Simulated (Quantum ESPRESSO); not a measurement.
# La2O3 (P-3m1) in Quantum ESPRESSO: notebook, part 2 of 2

Quantum ESPRESSO 7.5.

## Step 8: Single point, PBEsol, 17.34 Å³/atom

Contents of pw.in:

```
&CONTROL
  calculation = 'scf'
  prefix = 'pwscf'
  outdir = './tmp'
  pseudo_dir = './pseudo'
  tstress = .true.
  disk_io = 'nowf'
/
&SYSTEM
  ibrav = 0
  nat = 5
  ntyp = 2
  ecutwfc = 45
  ecutrho = 360
  nbnd = 28
  occupations = 'smearing'
  smearing = 'fd'
  degauss = 0.00367493
/
&ELECTRONS
  conv_thr = 1d-09
  electron_maxstep = 120
  mixing_beta = 0.5
/
ATOMIC_SPECIES
La   138.9055 la_pbesol_v1.uspp.F.UPF
O     15.9990 o_pbesol_v1.2.uspp.F.UPF
CELL_PARAMETERS angstrom
   4.0078715265    0.0000000000    0.0000000000
  -2.0039357633    3.4709185571    0.0000000000
   0.0000000000    0.0000000000    6.2318261790
ATOMIC_POSITIONS crystal
La     0.3333333333    0.6666666667    0.2462356800
La     0.6666666667    0.3333333333    0.7537643200
O      0.0000000000    0.0000000000    0.0000000000
O      0.3333333333    0.6666666667    0.6458906500
O      0.6666666667    0.3333333333    0.3541093500
K_POINTS automatic
8 8 5 0 0 0
```

Started as:

```bash
OMP_NUM_THREADS=1 mpirun -n 2 pw.x -nk 2 -in pw.in > pw.out
```

It took 2.6 min on 2 MPI ranks of Intel Xeon Platinum 8259CL at 2.50GHz (Skylake/Cascade Lake), shared host; peak memory 0.82 GiB.

The run converged. Its results:

```yaml
Free_energy: -4107.2834 eV
Pressure: -9.4 GPa
Band_gap_on_the_k_mesh: 3.77 eV, indirect (least direct gap 3.98 eV)
```

Caveat: spin-orbit coupling is left out, which moves the levels of the heavy elements; an odd mesh through Γ misses points on the zone boundary, where band edges often lie.

## Step 9: Equation of state, PBEsol

Potentials or basis: GBRV 1.5 PBEsol.

This step only gathers the single runs of the series.

Results:

```
Equilibrium volume                        : 16.04 Å³/atom
Bulk modulus at fixed shape and positions : 142 GPa
Pressure derivative of the bulk modulus   : 4.3
```

Energy against volume, from the lowest point:
| volume (Å³/atom) | energy (meV/atom) |
| --- | --- |
| 15.375 | 13.21 |
| 15.703 | 3.30 |
| 16.030 | 0.00 |
| 16.357 | 2.62 |
| 16.684 | 10.56 |
| 17.011 | 23.26 |
| 17.338 | 40.25 |

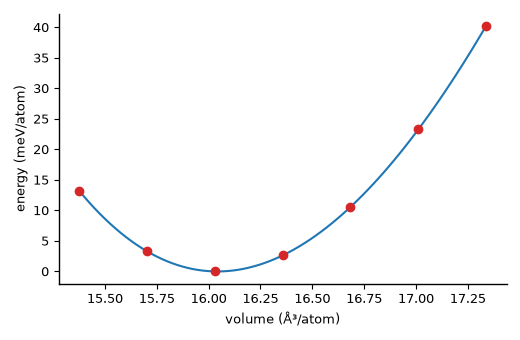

The points and the Birch-Murnaghan fit.

Caveat: the cell was scaled at fixed shape and fractional positions, which overstates the stiffness of a crystal with free parameters, most of all of layers and chains.

## Step 10: Single point, PBE, 15.38 Å³/atom

pw.in: that of step 8 with these lines changed.

```diff
@@ -12,4 +12,4 @@
   ntyp = 2
-  ecutwfc = 45
-  ecutrho = 360
+  ecutwfc = 55
+  ecutrho = 440
   nbnd = 28
@@ -25,8 +25,8 @@
 ATOMIC_SPECIES
-La   138.9055 la_pbesol_v1.uspp.F.UPF
-O     15.9990 o_pbesol_v1.2.uspp.F.UPF
+La   138.9055 La.paw.z_11.atompaw.wentzcovitch.v1.2.upf
+O     15.9990 O.pbe-n-kjpaw_psl.0.1.UPF
 CELL_PARAMETERS angstrom
-   4.0078715265    0.0000000000    0.0000000000
-  -2.0039357633    3.4709185571    0.0000000000
-   0.0000000000    0.0000000000    6.2318261790
+   3.8505354057    0.0000000000    0.0000000000
+  -1.9252677029    3.3346614796    0.0000000000
+   0.0000000000    0.0000000000    5.9871847653
 ATOMIC_POSITIONS crystal
```

Potentials or basis: SSSP 1.3 efficiency PBE.

Started as:

```bash
OMP_NUM_THREADS=1 mpirun -n 2 pw.x -nk 2 -in pw.in > pw.out
```

Wall time 2.4 min (2 MPI ranks of Intel Xeon 6975P-C (Granite Rapids), shared host); peak memory 0.98 GiB.

The run converged. Its results:

```yaml
Free_energy: -14180.6115 eV
Pressure: 12.2 GPa
Band_gap_on_the_k_mesh: 3.92 eV, indirect (least direct gap 4.04 eV)
```

Caveat: spin-orbit coupling is left out, which moves the levels of the heavy elements; an odd mesh through Γ misses points on the zone boundary, where band edges often lie.

## Step 11: Single point, PBE, 15.70 Å³/atom

pw.in: that of step 10 with these lines changed.

```diff
@@ -28,5 +28,5 @@
 CELL_PARAMETERS angstrom
-   3.8505354057    0.0000000000    0.0000000000
-  -1.9252677029    3.3346614796    0.0000000000
-   0.0000000000    0.0000000000    5.9871847653
+   3.8776527457    0.0000000000    0.0000000000
+  -1.9388263728    3.3581457848    0.0000000000
+   0.0000000000    0.0000000000    6.0293494275
 ATOMIC_POSITIONS crystal
```

Started as:

```bash
OMP_NUM_THREADS=1 mpirun -n 2 pw.x -nk 2 -in pw.in > pw.out
```

Wall time 2.2 min (2 MPI ranks of Intel Xeon 6975P-C (Granite Rapids), shared host); peak memory 1 GiB.

The run converged. Its results:

* Free energy: -14180.7188 eV
* Pressure: 8.6 GPa
* Band gap on the k mesh: 3.93 eV, indirect (least direct gap 4.05 eV)

Caveat: spin-orbit coupling is left out, which moves the levels of the heavy elements; an odd mesh through Γ misses points on the zone boundary, where band edges often lie.

## Step 12: Single point, PBE, 16.03 Å³/atom

pw.in: that of step 11 with these lines changed.

```diff
@@ -28,5 +28,5 @@
 CELL_PARAMETERS angstrom
-   3.8776527457    0.0000000000    0.0000000000
-  -1.9388263728    3.3581457848    0.0000000000
-   0.0000000000    0.0000000000    6.0293494275
+   3.9043960235    0.0000000000    0.0000000000
+  -1.9521980118    3.3813061428    0.0000000000
+   0.0000000000    0.0000000000    6.0709324617
 ATOMIC_POSITIONS crystal
```

Potentials or basis: SSSP 1.3 efficiency PBE.

Started as:

```bash
OMP_NUM_THREADS=1 mpirun -n 2 pw.x -nk 2 -in pw.in > pw.out
```

It took 2 min on 2 MPI ranks of Intel Xeon 6975P-C (Granite Rapids), shared host; peak memory 1 GiB.

It converged, with:

| Quantity | Value |
| --- | --- |
| Free energy | -14180.7907 eV |
| Pressure | 5.3 GPa |
| Band gap on the k mesh | 3.91 eV, indirect (least direct gap 4.06 eV) |

Caveat: spin-orbit coupling is left out, which moves the levels of the heavy elements; an odd mesh through Γ misses points on the zone boundary, where band edges often lie.

## Step 13: Single point, PBE, 16.36 Å³/atom

pw.in: that of step 12 with these lines changed.

```diff
@@ -28,5 +28,5 @@
 CELL_PARAMETERS angstrom
-   3.9043960235    0.0000000000    0.0000000000
-  -1.9521980118    3.3813061428    0.0000000000
-   0.0000000000    0.0000000000    6.0709324617
+   3.9307778780    0.0000000000    0.0000000000
+  -1.9653889390    3.4041534990    0.0000000000
+   0.0000000000    0.0000000000    6.1119535200
 ATOMIC_POSITIONS crystal
```

Started as:

```bash
OMP_NUM_THREADS=1 mpirun -n 2 pw.x -nk 2 -in pw.in > pw.out
```

Wall time 2.5 min (2 MPI ranks of Intel Xeon 6975P-C (Granite Rapids), shared host); peak memory 1 GiB.

It converged, with:

| Item | Value |
| --- | --- |
| Free energy | -14180.8309 eV |
| Pressure | 2.4 GPa |
| Band gap on the k mesh | 3.89 eV, indirect (least direct gap 4.06 eV) |

Caveat: spin-orbit coupling is left out, which moves the levels of the heavy elements; an odd mesh through Γ misses points on the zone boundary, where band edges often lie.

## Step 14: Single point, PBE, 16.68 Å³/atom

pw.in: that of step 13 with these lines changed.

```diff
@@ -28,5 +28,5 @@
 CELL_PARAMETERS angstrom
-   3.9307778780    0.0000000000    0.0000000000
-  -1.9653889390    3.4041534990    0.0000000000
-   0.0000000000    0.0000000000    6.1119535200
+   3.9568102782    0.0000000000    0.0000000000
+  -1.9784051391    3.4266982189    0.0000000000
+   0.0000000000    0.0000000000    6.1524312130
 ATOMIC_POSITIONS crystal
```

Started as:

```bash
OMP_NUM_THREADS=1 mpirun -n 2 pw.x -nk 2 -in pw.in > pw.out
```

Wall time 99 s (2 MPI ranks of Intel Xeon 6975P-C (Granite Rapids), shared host); peak memory 1.1 GiB.

It converged, with:

- Free energy: -14180.8425 eV
- Pressure: -0.3 GPa
- Band gap on the k mesh: 3.86 eV, indirect (least direct gap 4.06 eV)

Caveat: spin-orbit coupling is left out, which moves the levels of the heavy elements; an odd mesh through Γ misses points on the zone boundary, where band edges often lie.

## Step 15: Single point, PBE, 17.01 Å³/atom

pw.in: that of step 14 with these lines changed.

```diff
@@ -28,5 +28,5 @@
 CELL_PARAMETERS angstrom
-   3.9568102782    0.0000000000    0.0000000000
-  -1.9784051391    3.4266982189    0.0000000000
-   0.0000000000    0.0000000000    6.1524312130
+   3.9825045714    0.0000000000    0.0000000000
+  -1.9912522857    3.4489501296    0.0000000000
+   0.0000000000    0.0000000000    6.1923831845
 ATOMIC_POSITIONS crystal
```

Potentials or basis: SSSP 1.3 efficiency PBE.

Started as:

```bash
OMP_NUM_THREADS=1 mpirun -n 2 pw.x -nk 2 -in pw.in > pw.out
```

It took 2.1 min on 2 MPI ranks of Intel Xeon 6975P-C (Granite Rapids), shared host; peak memory 1.1 GiB.

It converged, with:

```
Free energy            : -14180.8284 eV
Pressure               : -2.7 GPa
Band gap on the k mesh : 3.83 eV, indirect (least direct gap 4.05 eV)
```

Caveat: spin-orbit coupling is left out, which moves the levels of the heavy elements; an odd mesh through Γ misses points on the zone boundary, where band edges often lie.

## Step 16: Single point, PBE, 17.34 Å³/atom

pw.in: that of step 15 with these lines changed.

```diff
@@ -28,5 +28,5 @@
 CELL_PARAMETERS angstrom
-   3.9825045714    0.0000000000    0.0000000000
-  -1.9912522857    3.4489501296    0.0000000000
-   0.0000000000    0.0000000000    6.1923831845
+   4.0078715265    0.0000000000    0.0000000000
+  -2.0039357633    3.4709185571    0.0000000000
+   0.0000000000    0.0000000000    6.2318261790
 ATOMIC_POSITIONS crystal
```

Started as:

```bash
OMP_NUM_THREADS=1 mpirun -n 2 pw.x -nk 2 -in pw.in > pw.out
```

It took 2.4 min on 2 MPI ranks of Intel Xeon 6975P-C (Granite Rapids), shared host; peak memory 1.1 GiB.

It converged, with:

* Free energy: -14180.7911 eV
* Pressure: -4.8 GPa
* Band gap on the k mesh: 3.80 eV, indirect (least direct gap 4.00 eV)

Caveat: spin-orbit coupling is left out, which moves the levels of the heavy elements; an odd mesh through Γ misses points on the zone boundary, where band edges often lie.

## Step 17: Equation of state, PBE

Potentials or basis: SSSP 1.3 efficiency PBE.

This step only gathers the single runs of the series.

What came out:

```
Equilibrium volume                        : 16.66 Å³/atom
Bulk modulus at fixed shape and positions : 129 GPa
Pressure derivative of the bulk modulus   : 4.3
```

Energy against volume, from the lowest point:
| volume (Å³/atom) | energy (meV/atom) |
| --- | --- |
| 15.375 | 46.20 |
| 15.703 | 24.75 |
| 16.030 | 10.36 |
| 16.357 | 2.32 |
| 16.684 | 0.00 |
| 17.011 | 2.83 |
| 17.338 | 10.29 |

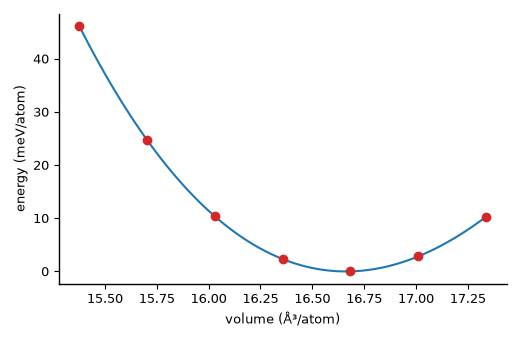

E(V) and its fit.

Caveat: the cell was scaled at fixed shape and fractional positions, which overstates the stiffness of a crystal with free parameters, most of all of layers and chains. The run has no spin-orbit coupling, so splittings on La are missing.
